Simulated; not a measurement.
Consider IrO2 (slab).

```
CELL_PARAMETERS angstrom
3.15357 0.00000 0.00000
0.00000 4.47149 0.00000
0.00000 0.00000 27.88878
ATOMIC_POSITIONS crystal
O 0.50000 0.14993 0.26508
Ir 0.00000 0.01008 0.29867
O 0.50000 0.79753 0.32747
O 0.00000 0.30027 0.35137
Ir 0.50000 0.50888 0.37926
O 0.00000 0.70630 0.40939
O 0.50000 0.20445 0.43009
Ir 0.00000 0.00882 0.45996
O 0.50000 0.81372 0.49001
O 0.00000 0.31371 0.50999
Ir 0.50000 0.50882 0.54004
O 0.00000 0.70445 0.56991
O 0.50000 0.20630 0.59061
Ir 0.00000 0.00888 0.62074
O 0.50000 0.80028 0.64863
O 0.00000 0.29753 0.67253
Ir 0.50000 0.51009 0.70133
O 0.00000 0.64995 0.73492
```

Computed without spin polarisation.

All numbers below come from an electronic-structure code, DFT PBEsol, scalar-relativistic, plane waves, PAW.

### Predict the valence pseudo-density and electron localisation function between the atoms.

Ir–O (1.94 Å): ρ at the midpoint is about 1 e/Å³; the ELF peaks at about 0.85 in the valence shell of O, 0.6 Å from its nucleus, and is about 0.20 at the midpoint (no shared electron pair shows on this line).
Ir–O (1.96 Å): the density is about 1 e/Å³ at the midpoint; the ELF peaks at about 0.80 in the valence shell of O, 0.6 Å from its nucleus, and is about 0.25 at the midpoint (no shared electron pair shows on this line).

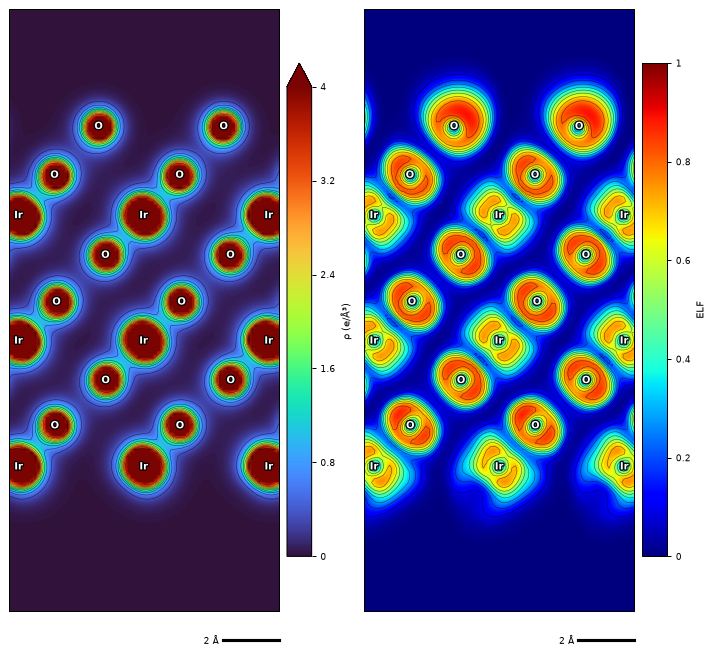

Computed valence pseudo-density and electron localisation function on the (100) plane of the calculation cell, a cut from vacuum to vacuum, in this order. 

Core electrons are frozen (PAW), and the valence fields are smoothed inside the atomic spheres.

Time and hardware: the PBEsol relaxation behind this (18 atoms in its input) needed 13 min on 2 threads of Arm Neoverse V1, with a peak memory of 1.4 GiB. Command: `dft run input.yaml --threads 2 --pin off --max-ram 5120MiB --backend cpu --events-out ev --progress --plain --runs-dir out`. The host was shared, so the time is rough. The program was a development build.
